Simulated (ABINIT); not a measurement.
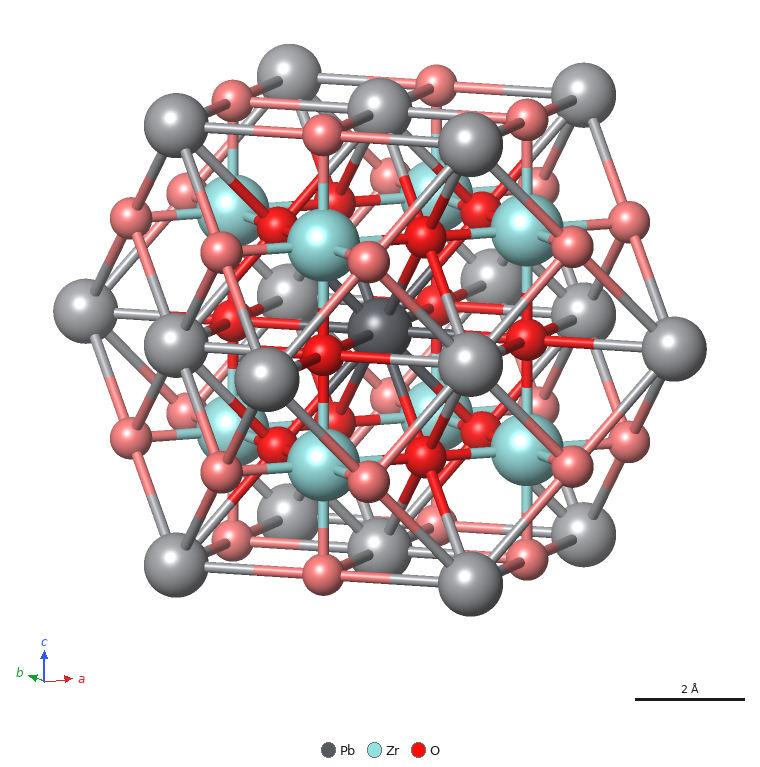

Fig. 1: The structure (ball-and-stick view of the cell of the calculation, seen slightly off an axis; neighbours outside the cell are drawn fainter). An atom can appear more than once, as a periodic image.

Run report: ZrPbO3, effective mass calculation (part 1 of 3)

- system: ZrPbO3 (Pm-3m, 5 atoms in the cell)
- method: Kohn-Sham DFT of a periodic cell, LDA, PseudoDojo NC SR LDA v0.4.1 standard, no spin polarisation (ABINIT 10.8.3)

The structure derives from a Materials Project entry.

**The program's output**
```
.Version 10.8.3 of ABINIT
 DATASET    1 : space group Pm -3 m (#221); Bravais cP (primitive cubic)
================================================================================
 Values of the parameters that define the memory need for DATASET  1.
     intxc =       0    ionmov =       0      iscf =       7    lmnmax =       6
     lnmax =       6     mgfft =      48  mpssoang =       3    mqgrid =    3001
     natom =       5  nloc_mem =       1    nspden =       1   nspinor =       1
    nsppol =       1      nsym =      48    n1xccc =    2501    ntypat =       3
    occopt =       1   xclevel =       1
       mpw =        6106          nfft =      110592          nkpt =          10
================================================================================
================================================================================

 DATASET    2 : space group Pm -3 m (#221); Bravais cP (primitive cubic)
================================================================================
 Values of the parameters that define the memory need for DATASET  2.
     intxc =       0    ionmov =       0      iscf =      -2    lmnmax =       6
     lnmax =       6     mgfft =      48  mpssoang =       3    mqgrid =    3001
     natom =       5  nloc_mem =       1    nspden =       1   nspinor =       1
    nsppol =       1      nsym =      48    n1xccc =    2501    ntypat =       3
    occopt =       1   xclevel =       1
       mpw =        6062          nfft =      110592          nkpt =           1
================================================================================
================================================================================

 DATASET    3 : space group Pm -3 m (#221); Bravais cP (primitive cubic)
================================================================================
 Values of the parameters that define the memory need for DATASET  3 (RF).
     intxc =       0      iscf =      -3    lmnmax =      18     lnmax =       6
     mgfft =      48  mpssoang =       3    mqgrid =    3001     natom =       5
  nloc_mem =       1    nspden =       1   nspinor =       1    nsppol =       1
      nsym =      48    n1xccc =    2501    ntypat =       3    occopt =       1
   xclevel =       1
      nfft =      110592          nkpt =           1
================================================================================
================================================================================

--------------------------------------------------------------------------------
------------- Echo of variables that govern the present computation ------------
--------------------------------------------------------------------------------
 -outvars: echo values of preprocessed input variables --------
            acell      1.0000000000E+00  1.0000000000E+00  1.0000000000E+00 Bohr
              amu      2.07200000E+02  9.12240000E+01  1.59994000E+01
          chkprim           0
      chksymtnons           0
           diemac      6.00000000E+00
             ecut      4.20000000E+01 Hartree
           ecutsm      5.00000000E-01 Hartree
           getden1          0
           getden2          1
           getden3          1
           getwfk1          0
           getwfk2          0
           getwfk3          2
             iscf1          7
             iscf2         -2
             iscf3         -3
              ixc           7
           jdtset        1    2    3
           kptopt1          1
           kptopt2          0
           kptopt3          0
         kptrlatt        4    0    0      0    4    0      0    0    4
          kptrlen1     3.10542936E+01
          kptrlen2     3.00000000E+01
          kptrlen3     3.00000000E+01
            natom           5
            nband1         22
            nband2         28
            nband3         28
           nbdbuf1          0
           nbdbuf2          2
           nbdbuf3          2
           ndtset           3
            ngfft          48      48      48
             nkpt1         10
             nkpt2          1
             nkpt3          1
             nqpt1          0
             nqpt2          0
             nqpt3          1
            nstep1         80
            nstep2        200
            nstep3        200
             nsym          48
           ntypat           3
        optdriver1          0
        optdriver2          0
        optdriver3          1
           prtden1          1
           prtden2          1
           prtden3          0
        prtebands           0
           prteig           0
            prtwf1          0
            prtwf2          1
            prtwf3          0
           rfelfd1          0
           rfelfd2          0
           rfelfd3          2
            rprim      7.7635734029E+00  0.0000000000E+00  0.0000000000E+00
                       0.0000000000E+00  7.7635734029E+00  0.0000000000E+00
                       0.0000000000E+00  0.0000000000E+00  7.7635734029E+00
           shiftk1     0.00000000E+00  0.00000000E+00  0.00000000E+00
           shiftk2     5.00000000E-01  5.00000000E-01  5.00000000E-01
           shiftk3     5.00000000E-01  5.00000000E-01  5.00000000E-01
          spgroup         221
           tolsym      1.00000000E-06
           tolvrs1     1.00000000E-14
           tolvrs2     0.00000000E+00
           tolvrs3     0.00000000E+00
           tolwfr1     0.00000000E+00
           tolwfr2     1.00000000E-20
           tolwfr3     1.00000000E-20
            typat      1  2  3  3  3
           useylm1          0
           useylm2          0
           useylm3          1
           xangst      2.0541530586E+00  2.0541530586E+00  2.0541530586E+00
                       0.0000000000E+00  0.0000000000E+00  0.0000000000E+00
                       0.0000000000E+00  2.0541530586E+00  0.0000000000E+00
                       0.0000000000E+00  0.0000000000E+00  2.0541530586E+00
                       2.0541530586E+00  0.0000000000E+00  0.0000000000E+00
            xcart      3.8817867014E+00  3.8817867014E+00  3.8817867014E+00
                       0.0000000000E+00  0.0000000000E+00  0.0000000000E+00
                       0.0000000000E+00  3.8817867014E+00  0.0000000000E+00
                       0.0000000000E+00  0.0000000000E+00  3.8817867014E+00
                       3.8817867014E+00  0.0000000000E+00  0.0000000000E+00
             xred      5.0000000000E-01  5.0000000000E-01  5.0000000000E-01
                       0.0000000000E+00  0.0000000000E+00  0.0000000000E+00
                       0.0000000000E+00  5.0000000000E-01  0.0000000000E+00
                       0.0000000000E+00  0.0000000000E+00  5.0000000000E-01
                       5.0000000000E-01  0.0000000000E+00  0.0000000000E+00
            znucl       82.00000   40.00000    8.00000

================================================================================

 chkinp: Checking input parameters for consistency, jdtset=   1.

 chkinp: Checking input parameters for consistency, jdtset=   2.

 chkinp: Checking input parameters for consistency, jdtset=   3.

================================================================================
== DATASET  1 ==================================================================

--- !DatasetInfo
iteration_state: {dtset: 1, }
dimensions: {natom: 5, nkpt: 10, mband: 22, nsppol: 1, nspinor: 1, nspden: 1, mpw: 6106, }
cutoff_energies: {ecut:  42.0, pawecutdg:  -1.0, }
electrons: {nelect:   4.40000000E+01, charge:   0.00000000E+00, occopt:   1.00000000E+00, tsmear:   1.00000000E-02, }
meta: {optdriver: 0, ionmov: 0, optcell: 0, iscf: 7, paral_kgb: 0, }
...

 Exchange-correlation functional for the present dataset will be:
  LDA: Perdew-Wang 92 LSD fit to Ceperley-Alder data - ixc=7
  J.P.Perdew and Y.Wang, PRB 45, 13244 (1992)

 Real(R)+Recip(G) space primitive vectors, cartesian coordinates (Bohr,Bohr^-1):
 R(1)=  7.7635734  0.0000000  0.0000000  G(1)=  0.1288067  0.0000000  0.0000000
 R(2)=  0.0000000  7.7635734  0.0000000  G(2)=  0.0000000  0.1288067  0.0000000
 R(3)=  0.0000000  0.0000000  7.7635734  G(3)=  0.0000000  0.0000000  0.1288067
 Unit cell volume ucvol=  4.6793442E+02 bohr^3
 Angles (23,13,12)=  9.00000000E+01  9.00000000E+01  9.00000000E+01 degrees

 getcut: wavevector=  0.0000  0.0000  0.0000  ngfft=  48  48  48
         ecut(hartree)=     42.000   => boxcut(ratio)=   2.11929

--- Pseudopotential description ------------------------------------------------
- pspini: atom type   1  psp file is ./Pb.upf
  82.00000  14.00000  180309                  znucl, zion, pspdat
12 -1012 2 -1 1638                            pspcod,pspxc,lmax,lloc,mmax
     nproj     2     2     2

- pspini: atom type   2  psp file is ./Zr.upf
  40.00000  12.00000  180309                  znucl, zion, pspdat
12 -1012 2 -1 1584                            pspcod,pspxc,lmax,lloc,mmax
     nproj     2     2     2

- pspini: atom type   3  psp file is ./O.upf
   8.00000   6.00000  201201                  znucl, zion, pspdat
12 -1012 2 -1 926                             pspcod,pspxc,lmax,lloc,mmax
     nproj     2     2     1

   3.60110417E+03                                ecore*ucvol(ha*bohr**3)
--------------------------------------------------------------------------------

================================================================================

--- !BeginCycle
iteration_state: {dtset: 1, }
solver: {iscf: 7, nstep: 80, nline: 4, wfoptalg: 0, }
tolerances: {tolvrs: 1.00E-14, }
...

     iter   Etot(hartree)      deltaE(h)  residm     vres2
 ETOT  1  -169.75701057763    -1.698E+02 2.513E-01 8.561E+02
 ETOT  2  -170.63763451086    -8.806E-01 3.099E-01 8.197E+01
 ETOT  3  -170.64494963057    -7.315E-03 1.811E-02 1.564E+02
 ETOT  4  -170.67906608926    -3.412E-02 8.433E-04 2.171E+01
 ETOT  5  -170.68393874974    -4.873E-03 1.797E-04 5.871E-01
 ETOT  6  -170.68403566136    -9.691E-05 2.960E-05 4.872E-01
 ETOT  7  -170.68414167835    -1.060E-04 4.099E-06 5.327E-02
 ETOT  8  -170.68415310021    -1.142E-05 1.143E-06 9.405E-03
 ETOT  9  -170.68415539090    -2.291E-06 2.108E-07 6.245E-04
 ETOT 10  -170.68415548552    -9.462E-08 2.864E-08 2.040E-05
 ETOT 11  -170.68415549153    -6.014E-09 6.569E-09 3.021E-07
 ETOT 12  -170.68415549219    -6.538E-10 1.066E-09 4.984E-08
 ETOT 13  -170.68415549231    -1.225E-10 2.572E-10 7.848E-10
 ETOT 14  -170.68415549232    -1.589E-11 4.040E-11 5.809E-10
 ETOT 15  -170.68415549233    -4.405E-12 1.000E-11 2.502E-10
 ETOT 16  -170.68415549232     5.713E-12 1.593E-12 1.972E-11
 ETOT 17  -170.68415549233    -3.041E-12 3.973E-13 3.232E-13
 ETOT 18  -170.68415549233    -2.927E-12 6.431E-14 1.082E-12
 ETOT 19  -170.68415549233    -1.165E-12 1.579E-14 5.420E-14
 ETOT 20  -170.68415549234    -4.462E-12 2.573E-15 2.491E-13
 ETOT 21  -170.68415549233     9.294E-12 6.347E-16 1.562E-13
 ETOT 22  -170.68415549234    -1.202E-11 1.055E-16 5.939E-14
 ETOT 23  -170.68415549233     1.049E-11 2.400E-17 1.055E-14
 ETOT 24  -170.68415549233    -3.183E-12 4.635E-18 1.494E-15

 At SCF step   24       vres2   =  1.49E-15 < tolvrs=  1.00E-14 =>converged.

 Cartesian components of stress tensor (hartree/bohr^3)
  sigma(1 1)=  1.08801661E-08  sigma(3 2)=  0.00000000E+00
  sigma(2 2)=  1.08801660E-08  sigma(3 1)=  0.00000000E+00
  sigma(3 3)=  1.08801660E-08  sigma(2 1)=  0.00000000E+00

--- !ResultsGS
iteration_state: {dtset: 1, }
comment   : Summary of ground state results
lattice_vectors:
- [  7.7635734,   0.0000000,   0.0000000, ]
- [  0.0000000,   7.7635734,   0.0000000, ]
- [  0.0000000,   0.0000000,   7.7635734, ]
lattice_lengths: [   7.76357,    7.76357,    7.76357, ]
lattice_angles: [ 90.000,  90.000,  90.000, ] # degrees, (23, 13, 12)
lattice_volume:   4.6793442E+02
convergence: {deltae: -3.183E-12, res2:  1.494E-15, residm:  4.635E-18, diffor: null, }
etotal    :  -1.70684155E+02
entropy   :   0.00000000E+00
fermie    :   1.91006453E-01
cartesian_stress_tensor: # hartree/bohr^3
- [  1.08801661E-08,   0.00000000E+00,   0.00000000E+00, ]
- [  0.00000000E+00,   1.08801660E-08,   0.00000000E+00, ]
- [  0.00000000E+00,   0.00000000E+00,   1.08801660E-08, ]
pressure_GPa:  -3.2011E-04
xred      :
- [  5.0000E-01,   5.0000E-01,   5.0000E-01, Pb]
- [  0.0000E+00,   0.0000E+00,   0.0000E+00, Zr]
- [  0.0000E+00,   5.0000E-01,   0.0000E+00,  O]
- [  0.0000E+00,   0.0000E+00,   5.0000E-01,  O]
- [  5.0000E-01,   0.0000E+00,   0.0000E+00,  O]
cartesian_forces: # hartree/bohr
- [ -0.00000000E+00,  -0.00000000E+00,  -0.00000000E+00, ]
- [ -0.00000000E+00,  -0.00000000E+00,  -0.00000000E+00, ]
- [ -0.00000000E+00,  -0.00000000E+00,  -0.00000000E+00, ]
- [ -0.00000000E+00,  -0.00000000E+00,  -0.00000000E+00, ]
- [ -0.00000000E+00,  -0.00000000E+00,  -0.00000000E+00, ]
force_length_stats: {min:   0.00000000E+00, max:   0.00000000E+00, mean:   0.00000000E+00, }
...

 Integrated electronic density in atomic spheres:
 ------------------------------------------------
 Atom  Sphere_radius  Integrated_density
    1        2.00000         10.01612122
    2        2.00000          8.33325584
    3        2.00000          6.20896582
    4        2.00000          6.20896582
    5        2.00000          6.20896582
================================================================================

 ----iterations are completed or convergence reached----

 Mean square residual over all n,k,spin=   25.244E-21; max=  46.345E-19
 reduced coordinates (array xred) for    5 atoms
       0.500000000000      0.500000000000      0.500000000000
       0.000000000000      0.000000000000      0.000000000000
       0.000000000000      0.500000000000      0.000000000000
       0.000000000000      0.000000000000      0.500000000000
       0.500000000000      0.000000000000      0.000000000000
 rms dE/dt=  0.0000E+00; max dE/dt=  0.0000E+00; dE/dt below (all hartree)
    1       0.000000000000      0.000000000000      0.000000000000
    2       0.000000000000      0.000000000000      0.000000000000
    3       0.000000000000      0.000000000000      0.000000000000
    4       0.000000000000      0.000000000000      0.000000000000
    5       0.000000000000      0.000000000000      0.000000000000

 cartesian coordinates (angstrom) at end:
    1      2.05415305860011     2.05415305860011     2.05415305860011
    2      0.00000000000000     0.00000000000000     0.00000000000000
    3      0.00000000000000     2.05415305860011     0.00000000000000
    4      0.00000000000000     0.00000000000000     2.05415305860011
    5      2.05415305860011     0.00000000000000     0.00000000000000

 cartesian forces (hartree/bohr) at end:
    1     -0.00000000000000    -0.00000000000000    -0.00000000000000
    2     -0.00000000000000    -0.00000000000000    -0.00000000000000
    3     -0.00000000000000    -0.00000000000000    -0.00000000000000
    4     -0.00000000000000    -0.00000000000000    -0.00000000000000
    5     -0.00000000000000    -0.00000000000000    -0.00000000000000
 frms,max,avg= 0.0000000E+00 0.0000000E+00   0.000E+00  0.000E+00  0.000E+00 h/b

 cartesian forces (eV/Angstrom) at end:
    1     -0.00000000000000    -0.00000000000000    -0.00000000000000
    2     -0.00000000000000    -0.00000000000000    -0.00000000000000
    3     -0.00000000000000    -0.00000000000000    -0.00000000000000
    4     -0.00000000000000    -0.00000000000000    -0.00000000000000
    5     -0.00000000000000    -0.00000000000000    -0.00000000000000
 frms,max,avg= 0.0000000E+00 0.0000000E+00   0.000E+00  0.000E+00  0.000E+00 e/A
 length scales=  1.000000000000  1.000000000000  1.000000000000 bohr
              =  0.529177210544  0.529177210544  0.529177210544 angstroms
 Fermi (or HOMO) energy (hartree) =   0.19101   Average Vxc (hartree)=  -0.43722
 Eigenvalues (hartree) for nkpt=  10  k points:
 kpt#   1, nband= 22, wtk=  0.01563, kpt=  0.0000  0.0000  0.0000 (reduced coord)
  -1.51982   -0.72268   -0.72268   -0.72268   -0.41820   -0.40252   -0.40252   -0.37832
  -0.37832   -0.37832   -0.37071   -0.37071   -0.03739    0.09498    0.09498    0.09498
   0.15123    0.15123    0.15123    0.17780    0.17780    0.17780
 prteigrs : prtvol=0 or 1, do not print more k-points.

--- !EnergyTerms
iteration_state     : {dtset: 1, }
comment             : Components of total free energy in Hartree
kinetic             :  8.21334485072067E+01
hartree             :  2.95602847149133E+01
xc                  : -4.21589026378134E+01
Ewald energy        : -1.28897990095325E+02
psp_core            :  7.69574545488630E+00
local_psp           : -1.02024277453528E+02
non_local_psp       : -1.69924639826705E+01
total_energy        : -1.70684155492331E+02
total_energy_eV     : -4.64455248117089E+03
band_energy         : -1.14619917086780E+01
...

 Cartesian components of stress tensor (hartree/bohr^3)
  sigma(1 1)=  1.08801661E-08  sigma(3 2)=  0.00000000E+00
  sigma(2 2)=  1.08801660E-08  sigma(3 1)=  0.00000000E+00
  sigma(3 3)=  1.08801660E-08  sigma(2 1)=  0.00000000E+00

-Cartesian components of stress tensor (GPa)         [Pressure= -3.2011E-04 GPa]
- sigma(1 1)=  3.20105537E-04  sigma(3 2)=  0.00000000E+00
- sigma(2 2)=  3.20105537E-04  sigma(3 1)=  0.00000000E+00
- sigma(3 3)=  3.20105536E-04  sigma(2 1)=  0.00000000E+00

================================================================================
== DATASET  2 ==================================================================
```

Cost: the ABINIT run behind this (5 atoms in its input) took 1.9 min of wall time on one thread of Intel Xeon Platinum 8488C (Sapphire Rapids). Launch command: `abinit run.abi > log 2>&1`. The host was shared with other jobs, which can slow a run.
